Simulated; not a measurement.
# Geometry relaxation, with input and output: ZrO$_{2}$

ZrO$_{2}$ (12 atoms in the cell), computed with DFT r2SCAN, scalar-relativistic, plane waves, PAW, no spin polarisation.

The structure derives from a Materials Project entry. It belongs to a series of runs on one base structure; here: 0 of 8 O sites taken by Se, cell and atoms relaxed.

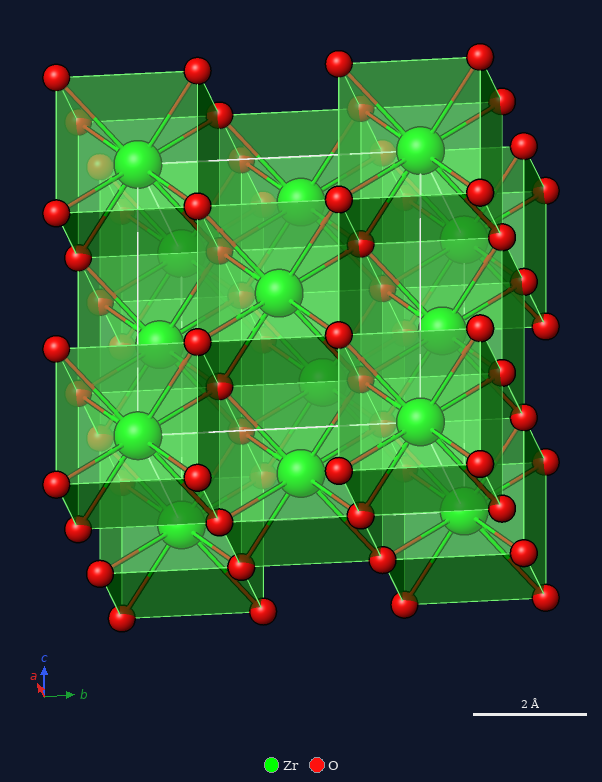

The input geometry (polyhedral view of the cell of the calculation, seen at an oblique angle; polyhedra are completed across the faces of the cell). An atom can appear more than once, as a periodic image.

Input file
```yaml
crystal:
  lattice:
    - [5.0891579005, 0.0, 0.0]
    - [0.0, -5.0891579005, 0.0]
    - [0.0, 0.0, -5.0891579005]
  atoms:
    - { symbol: Zr, position: [0.5, 0.5, 1.0] }
    - { symbol: Zr, position: [0.0, 0.0, 1.0] }
    - { symbol: Zr, position: [0.0, 0.5, 0.5] }
    - { symbol: Zr, position: [0.5, 0.0, 0.5] }
    - { symbol: O, position: [0.25, 0.25, 0.25] }
    - { symbol: O, position: [0.75, 0.75, 0.25] }
    - { symbol: O, position: [0.75, 0.25, 0.75] }
    - { symbol: O, position: [0.25, 0.75, 0.75] }
    - { symbol: O, position: [0.75, 0.75, 0.75] }
    - { symbol: O, position: [0.25, 0.25, 0.75] }
    - { symbol: O, position: [0.25, 0.75, 0.25] }
    - { symbol: O, position: [0.75, 0.25, 0.25] }
basis:
  ecutwfc: 500
kpoints:
  mp_grid: { grid: [6, 6, 6] }
hamiltonian:
  xc: r2scan
scf:
  occupations: { method: gaussian, width: 0.1 }
output:
  forces: true
  stress: true
  eigenvalues: true
relax:
  adjacent_minimum: "off"
  f_tol: 0.015
  max_steps: 60
  cell: { stress_tol: 0.15 }
```

Machine: 2 threads of Arm Neoverse V1, 24 GiB of memory available, shared host.

Run as:
```bash
dft run input.yaml --threads 2 --pin off --max-ram 5120MiB --backend cpu --events-out ev --progress --plain --runs-dir out
```

The program's output
```
Engine: dft, aarch64-unknown-linux-gnu
Pseudopotentials: kind: paw
Pseudopotential: Zr, paw, valence charge 12, recommended cutoff 500 eV (meta_gga), Zr.paw
Pseudopotential: O, paw, valence charge 6, recommended cutoff 500 eV (meta_gga), O.paw
Functional definition: r2SCAN
  parameter k0 = 0.174
  parameter k1 = 0.065
  parameter a1 = 4.9479
  exchange = r2scan_x(k0 = k0, k1 = k1, a1 = a1)
  correlation = r2scan_c
Crystal: 12 atoms, lattice volume = 131.807 Å³
Basis set: ecut = 500 eV, 3407 PW (Γ), exchange–correlation on 160×160×160 points (64 copies of the dense FFT grid, shifted against one another)
Bands: 60, of which v1, the nominal top of the filled ones, is band 48 counted from 1 (47 counted from 0)
Symmetry: 192 space group operations
Space group: Fm-3m (ITA 225), of the structure as read, at distance tolerance 5.1e-5 Å
k-points: 20 of 216
Non-local potential: Zr, projectors of the file, l = 0: 3, l = 1: 2, l = 2: 2, l = 3: 2
Non-local potential: O, projectors of the file, l = 0: 2, l = 1: 2, l = 2: 1
PAW form: soft (Blöchl's): semilocal exchange-correlation on the pseudo side does not see the compensation charge
PAW frozen core: Zr, regenerated for the run's functional (the file was generated under x = pbe(κ = 0.804, μ = 0.2195149727645171), c = pbe(β = 0.06672455060314922))
PAW frozen core: O, regenerated for the run's functional (the file was generated under x = pbe(κ = 0.804, μ = 0.2195149727645171), c = pbe(β = 0.06672455060314922))
PAW one-centre angular grid: Zr, 590 points (default); XC on 160 Gauss nodes
PAW one-centre angular grid: O, 302 points (default); XC on 160 Gauss nodes
Initial density: superposition of atomic densities (neutral atoms: chi_scale 0, normalization atom), corrected by the library's trained network
Initial wavefunctions: pseudopotential atomic-orbital guess
Functional: x = r2scan, c = r2scan; τ floored in thin density (d = 2e-4 eV/Å³)
SCF iter   1: F=—  HF=-21351.974788 eV  |F-HF|=—  |Δ(HF+E_count)|=         —  Δρ=1.63e-2  dr2=4.30e-1  dr2_τ=7.75e-1  ethr=1.77e-3  ⟨swp⟩=6.0  Hψ=4379  notcnv=0
preconditioner: auto → Resta (q_TF=auto, 2.588 Å⁻¹)  ε∞=3.9  [insulator: Δε(μ)=4.236 eV  Ē_g=17.740 eV  σ=0.100 eV  W_gap=1.00  n_scr=32 (ndim 8)  ℏωp=30.3 eV  f_vac=0.023  D(μ)=0.00/eV (n_scr^D=0)  ε∞_Penn≈3.9]
SCF iter   2: F=—  HF=-21352.239444 eV  |F-HF|=—  |Δ(HF+E_count)|=   2.65e-1  Δρ=6.67e-3  dr2=2.98e-2  dr2_τ=1.45e-2  ethr=4.48e-4  ⟨swp⟩=2.0  Hψ=2165  notcnv=0  defer=80
SCF iter   3: F=—  HF=-21352.237643 eV  |F-HF|=—  |Δ(HF+E_count)|=   1.80e-3  Δρ=2.82e-3  dr2=5.12e-3  dr2_τ=7.50e-4  ethr=3.10e-5  ⟨swp⟩=2.2  Hψ=1880  notcnv=0  defer=80
SCF iter   4: F=—  HF=-21352.237558 eV  |F-HF|=—  |Δ(HF+E_count)|=   8.49e-5  Δρ=3.75e-4  dr2=7.90e-5  dr2_τ=1.86e-5  ethr=5.33e-6  ⟨swp⟩=2.0  Hψ=1903  notcnv=0  defer=80
SCF iter   5: F=—  HF=-21352.237609 eV  |F-HF|=—  |Δ(HF+E_count)|=   5.07e-5  Δρ=5.14e-5  dr2=1.82e-6  dr2_τ=3.92e-7  ethr=8.23e-8  ⟨swp⟩=2.5  Hψ=2056  notcnv=0  defer=80
SCF iter   6: F=—  HF=-21352.237610 eV  |F-HF|=—  |Δ(HF+E_count)|=   9.56e-7  Δρ=8.51e-6  dr2=1.02e-7  dr2_τ=6.38e-9  ethr=1.04e-10  ⟨swp⟩=11.6  Hψ=5644  notcnv=0
SCF iter   7: F=-21352.237610 eV  HF=-21352.237610 eV  |F-HF|=4.55e-10  |Δ(HF+E_count)|=   4.93e-9  Δρ=1.47e-6  dr2=4.05e-9  dr2_τ=2.03e-10  ethr=1.04e-10  ⟨swp⟩=4.0  Hψ=3464  notcnv=0
SCF 1 converged in 7 iterations: F = -21352.237610 eV  dr2 = 4.05e-9
  greatest PAW one-centre occupation: 0.990 electrons in one spin orbital (limit 2), on the Zr atom at site 3 (counted from 0), in its partial waves of l = 1
relax step   1: F+E_penalty+E_count = -21352.23760966 eV  Δ(F+E_penalty+E_count) = +0.000e0 eV  max|allowed force component| = 7.469e-19 eV/Å  Δτ_max = 0.0000 Å  P = +0.025 GPa  Ω = 131.807 Å³  (7 SCF iters, dr2 threshold 1.00e-7 eV, accepted)
Initial density: handed on by an earlier stage of this run
Initial wavefunctions: pseudopotential atomic-orbital guess (no wavefunctions were taken with the density)
iter 1 solved again at ethr=1.20e-8 eV; its pass at ethr=3.10e-3 eV (dr2=1.15e-5 eV) is discarded
SCF iter   1: F=—  HF=-21352.237610 eV  |F-HF|=—  |Δ(HF+E_count)|=         —  Δρ=1.47e-6  dr2=4.31e-9  dr2_τ=1.96e-10  ethr=1.20e-8  ⟨swp⟩=4.1  Hψ=8242  notcnv=0
preconditioner: auto → Resta (q_TF=auto, 2.588 Å⁻¹)  ε∞=4.0  [insulator: Δε(μ)=3.887 eV  Ē_g=17.534 eV  σ=0.100 eV  W_gap=1.00  n_scr=32 (ndim 8)  ℏωp=30.3 eV  f_vac=0.023  D(μ)=0.00/eV (n_scr^D=0)  ε∞_Penn≈4.0]
SCF iter   2: F=—  HF=-21352.237610 eV  |F-HF|=—  |Δ(HF+E_count)|=   5.68e-7  Δρ=9.99e-7  dr2=1.73e-9  dr2_τ=1.02e-10  ethr=4.49e-12  ⟨swp⟩=2.9  Hψ=2480  notcnv=0
SCF iter   3: F=-21352.237610 eV  HF=-21352.237610 eV  |F-HF|=3.86e-10  |Δ(HF+E_count)|=  2.18e-10  Δρ=7.79e-7  dr2=6.95e-10  dr2_τ=1.13e-10  ethr=1.12e-12  ⟨swp⟩=6.8  Hψ=4148  notcnv=0
SCF 2 converged in 3 iterations: F = -21352.237610 eV  dr2 = 6.95e-10
relax step   2: F+E_penalty+E_count = -21352.23760966 eV  Δ(F+E_penalty+E_count) = -3.674e-10 eV  max|allowed force component| = 8.583e-19 eV/Å  Δτ_max = 0.0000 Å  P = +0.025 GPa  Ω = 131.807 Å³  stress off target by 2.54e-2 GPa  SCF on the basis re-selected at this cell (its energy is not comparable with the rows above)  (3 SCF iters)
```

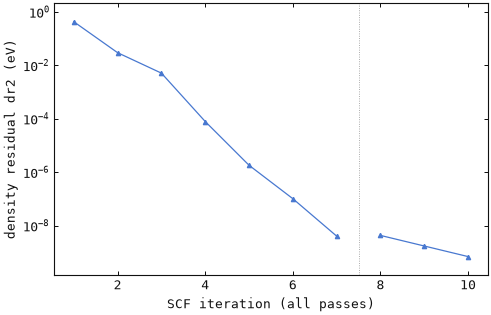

Convergence of the self-consistent field: density residual dr2 against the SCF iteration. The dotted lines part the SCF passes of the relaxation: geometry steps, rejected trials and re-solves on a re-selected basis. The passes take 7 and 3 iterations.

```
basis re-selected at this cell: Δ(F+E_penalty+E_count) = -3.674e-10 eV, ΔP = -0.000 GPa vs the last step (what re-selecting the basis moved, of the pressure what is left beyond the Pulay correction that the steps carried, after the strain that the cell walked since its last selection, with what the two solves' SCF thresholds leave and, on support functions, any second-order correction that the steps lacked; it is no measure of the basis error at this ecutwfc). This SCF's stress stands 2.54e-2 GPa from its target on what of the cell is left free (relax.cell.stress_tol is 1.50e-1 GPa) and its largest allowed force component is 8.58e-19 eV/Å (relax.f_tol is 1.50e-2 eV/Å): within both
SCF converged after 3 iterations
Free energy (F): -21352.237610 eV
Harris-Foulkes:  -21352.237610 eV  (|F-HF|=3.86e-10)
Internal energy: -21352.237610 eV  (E = F + TS)
E sigma→0 (E₀):  -21352.237610 eV
Fermi energy:    13.789992 eV
--- Per-component energies (eV) ---
  E_band       = -321.300559
  E_kinetic    = 2757.729965
  E_local      = -4557.341338  (includes V_loc(G=0)·N_el)
  E_nonlocal   = 677.107576
  E_hartree    = 1507.329254
  E_xc         = -1222.970953
  E_vxc        = -1705.813157  (∫ρ·V_xc dr)
  E_paw        = -13157.973137  (= ΣΔE_a)
  E_vpaw       = -610.837024  (= ΣTr[D̂ρ^β])
  E_aug_tail   = 0.007709  (compensation charges beyond the density's cutoff)
  E_vtau       = 103.187464  (kinetic-family band-sum trace: ∫τ·v_τ [+ j·A + Jᵃ·Aᵃ] dr)
  E_ewald      = -7355.212191
  E_core_change = -0.914494  (= ΣΔE_core)
  E_smearing   = -0.000000  (= −TS)
  E_closure    = 0.000000  (closes the sum)
  Σ components = -21352.237610   (vs F -21352.237610, Δ=0.00e0)
--- Forces (eV/Å), atoms counted from 1 ---
  atom   1  Zr     0.00000000     0.00000000     0.00000000
  atom   2  Zr     0.00000000    -0.00000000    -0.00000000
  atom   3  Zr     0.00000000     0.00000000    -0.00000000
  atom   4  Zr    -0.00000000    -0.00000000    -0.00000000
  atom   5  O      0.00000000    -0.00000000     0.00000000
  atom   6  O      0.00000000     0.00000000    -0.00000000
  atom   7  O      0.00000000     0.00000000     0.00000000
  atom   8  O      0.00000000    -0.00000000     0.00000000
  atom   9  O      0.00000000     0.00000000     0.00000000
  atom  10  O      0.00000000     0.00000000     0.00000000
  atom  11  O      0.00000000    -0.00000000    -0.00000000
  atom  12  O      0.00000000     0.00000000     0.00000000
  max |Σ_I F_I| component: 3.58e-18 eV/Å
--- Stress (GPa, compression-positive) ---
        0.025373      -0.000000       0.000000
        0.000000       0.025373      -0.000000
        0.000000      -0.000000       0.025373
  P = ⅓ Tr σ = 0.0254 GPa (0.254 kbar)
--- Band table (eV; the first three rows and the last of 20) ---
  k-point 0: bands = ["-37.7348", "-37.6695", "-37.6695", "-37.6695", "-15.6195", "-15.6195", "-15.6195", "-15.0002", "-15.0002", "-15.0002", "-15.0002", "-15.0002", "-15.0002", "-14.8239", "-14.8239", "-14.8239", "-7.3519", "-6.0259", "-6.0259", "-6.0259", "-5.1971", "-5.1971", "-5.1971", "-4.8219", "5.8720", "5.8720", "5.8720", "6.5279", "6.5279", "6.5279", "8.6252", "8.6252", "8.6252", "8.6252", "8.6252", "8.6252", "10.3251", "10.3251", "10.3251", "10.3251", "10.3251", "10.3251", "11.2969", "11.2969", "11.2969", "11.8460", "11.8460", "11.8460", "15.7329", "15.7329", "16.1355", "16.1355", "16.1355", "17.1023", "17.1023", "17.1023", "18.2301", "18.2301", "18.2301", "19.0358"]
  k-point 1: bands = ["-37.7304", "-37.6738", "-37.6694", "-37.6694", "-15.5813", "-15.5813", "-15.5737", "-15.0455", "-15.0455", "-15.0011", "-15.0011", "-14.9885", "-14.9885", "-14.8868", "-14.8359", "-14.8359", "-7.2123", "-5.9655", "-5.9655", "-5.9577", "-5.3530", "-5.2482", "-5.2482", "-4.9189", "6.0238", "6.0238", "6.1500", "6.6106", "6.6106", "6.8120", "8.3319", "8.3319", "8.3921", "8.3921", "8.7271", "8.7271", "10.1980", "10.1980", "10.3572", "10.3572", "10.5791", "10.5791", "10.7130", "11.3166", "11.3175", "11.3175", "11.7964", "11.7964", "15.8101", "15.9798", "16.2281", "16.2627", "16.2627", "16.9914", "17.0977", "17.0977", "18.2734", "18.2734", "18.6744", "19.3649"]
  k-point 2: bands = ["-37.7185", "-37.6858", "-37.6694", "-37.6694", "-15.4750", "-15.4750", "-15.4442", "-15.1662", "-15.1662", "-15.0498", "-15.0030", "-15.0030", "-14.9566", "-14.9566", "-14.8685", "-14.8685", "-6.8314", "-5.8044", "-5.8044", "-5.7657", "-5.7643", "-5.3908", "-5.3908", "-5.1688", "6.4552", "6.4552", "6.8570", "6.8570", "6.9319", "7.6089", "7.7802", "7.7802", "7.8065", "7.8065", "9.0134", "9.0134", "9.4493", "9.8612", "9.8612", "10.1170", "10.4282", "10.4282", "10.9927", "10.9927", "11.3386", "11.3386", "11.6906", "11.6906", "16.0293", "16.3677", "16.4306", "16.5482", "16.5482", "16.7062", "17.0483", "17.0483", "18.4157", "18.4157", "19.0685", "19.0685"]
  k-point 19: bands = ["-37.6857", "-37.6857", "-37.6857", "-37.6857", "-15.5514", "-15.5514", "-15.5514", "-15.5514", "-14.8951", "-14.8951", "-14.8951", "-14.8951", "-14.8951", "-14.8951", "-14.8951", "-14.8951", "-6.4033", "-6.4033", "-6.4033", "-6.4033", "-5.1243", "-5.1243", "-5.1243", "-5.1243", "7.5815", "7.5815", "7.5815", "7.5815", "7.5815", "7.5815", "7.5815", "7.5815", "9.2595", "9.2595", "9.2595", "9.2595", "9.3561", "9.3561", "9.3561", "9.3561", "10.1711", "10.1711", "10.1711", "10.1711", "10.1711", "10.1711", "10.1711", "10.1711", "16.3429", "16.3429", "16.3429", "16.3429", "16.3429", "16.3429", "16.3429", "16.3429", "18.4650", "18.4650", "18.4650", "18.4650"]
--- Relaxed structure (1 steps of the walk, 1 accepted, 1 SCFs on fresh bases) ---
  F+E_penalty+E_count = -21352.23760966 eV   max|allowed force component| = 8.583e-19 eV/Å   (the final SCF, on the basis selected at the relaxed cell)
  cell:  # Å, volume = 131.8068 Å³
    - [5.0891579005, 0.0, 0.0]
    - [0.0, -5.0891579005, 0.0]
    - [0.0, 0.0, -5.0891579005]
  atoms:
    - { symbol: Zr, position: [0.5, 0.5, 1.0] }
    - { symbol: Zr, position: [0.0, 0.0, 1.0] }
    - { symbol: Zr, position: [0.0, 0.5, 0.5] }
    - { symbol: Zr, position: [0.5, 0.0, 0.5] }
    - { symbol: O, position: [0.25, 0.25, 0.25] }
    - { symbol: O, position: [0.75, 0.75, 0.25] }
    - { symbol: O, position: [0.75, 0.25, 0.75] }
    - { symbol: O, position: [0.25, 0.75, 0.75] }
    - { symbol: O, position: [0.75, 0.75, 0.75] }
    - { symbol: O, position: [0.25, 0.25, 0.75] }
    - { symbol: O, position: [0.25, 0.75, 0.25] }
    - { symbol: O, position: [0.75, 0.25, 0.25] }
```

Trajectory as extended XYZ (Å, eV, eV/Å), 2 frames, from step=1 to step=2
```
12
Lattice="5.0892 0.0000 0.0000 0.0000 -5.0892 0.0000 0.0000 0.0000 -5.0892" Properties=species:S:1:pos:R:3:forces:R:3 step=1 energy=-21352.23761 pressure_GPa=0.03
Zr    2.5446   -2.5446   -5.0892    0.0000   0.0000   0.0000
Zr    0.0000    0.0000   -5.0892    0.0000   0.0000   0.0000
Zr    0.0000   -2.5446   -2.5446    0.0000   0.0000   0.0000
Zr    2.5446    0.0000   -2.5446    0.0000   0.0000   0.0000
O     1.2723   -1.2723   -1.2723    0.0000   0.0000   0.0000
O     3.8169   -3.8169   -1.2723    0.0000   0.0000   0.0000
O     3.8169   -1.2723   -3.8169    0.0000   0.0000   0.0000
O     1.2723   -3.8169   -3.8169    0.0000   0.0000   0.0000
O     3.8169   -3.8169   -3.8169    0.0000   0.0000   0.0000
O     1.2723   -1.2723   -3.8169    0.0000   0.0000   0.0000
O     1.2723   -3.8169   -1.2723    0.0000   0.0000   0.0000
O     3.8169   -1.2723   -1.2723    0.0000   0.0000   0.0000
12
Lattice="5.0892 0.0000 0.0000 0.0000 -5.0892 0.0000 0.0000 0.0000 -5.0892" Properties=species:S:1:pos:R:3:forces:R:3 step=2 energy=-21352.23761 pressure_GPa=0.03
Zr    2.5446   -2.5446   -5.0892    0.0000   0.0000   0.0000
Zr    0.0000    0.0000   -5.0892    0.0000   0.0000   0.0000
Zr    0.0000   -2.5446   -2.5446    0.0000   0.0000   0.0000
Zr    2.5446    0.0000   -2.5446    0.0000   0.0000   0.0000
O     1.2723   -1.2723   -1.2723    0.0000   0.0000   0.0000
O     3.8169   -3.8169   -1.2723    0.0000   0.0000   0.0000
O     3.8169   -1.2723   -3.8169    0.0000   0.0000   0.0000
O     1.2723   -3.8169   -3.8169    0.0000   0.0000   0.0000
O     3.8169   -3.8169   -3.8169    0.0000   0.0000   0.0000
O     1.2723   -1.2723   -3.8169    0.0000   0.0000   0.0000
O     1.2723   -3.8169   -1.2723    0.0000   0.0000   0.0000
O     3.8169   -1.2723   -1.2723    0.0000   0.0000   0.0000
```

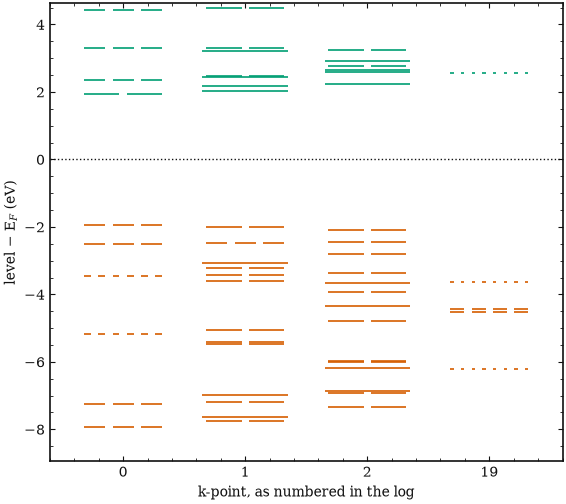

Kohn–Sham levels near the Fermi level (dotted) at the few k-points that the log prints; levels within 0.02 eV of each other stand side by side. Among these points the highest filled and lowest empty levels are 3.89 eV apart, which is the gap on the mesh.

Summary

| quantity | value |
| --- | --- |
| outcome | converged |
| space group (tolerance 0.01 Å) | Fm-3m (225) |
| electrons treated | 96 |
| free energy | −21352.2376 eV |
| Fermi energy | 13.790 eV |
| gap on the k-point mesh | 3.89 eV |
| pressure | 0.03 GPa |
| final volume | 131.81 Å³ |
| largest force (length of the vector) at the end | under 0.001 eV/Å |
| final cell | a = 5.089 Å, b = 5.089 Å, c = 5.089 Å, α = 90.00°, β = 90.00°, γ = 90.00° |
| wall time | 25 s (CPU time 49 s) |
| peak memory | 0.76 GiB |
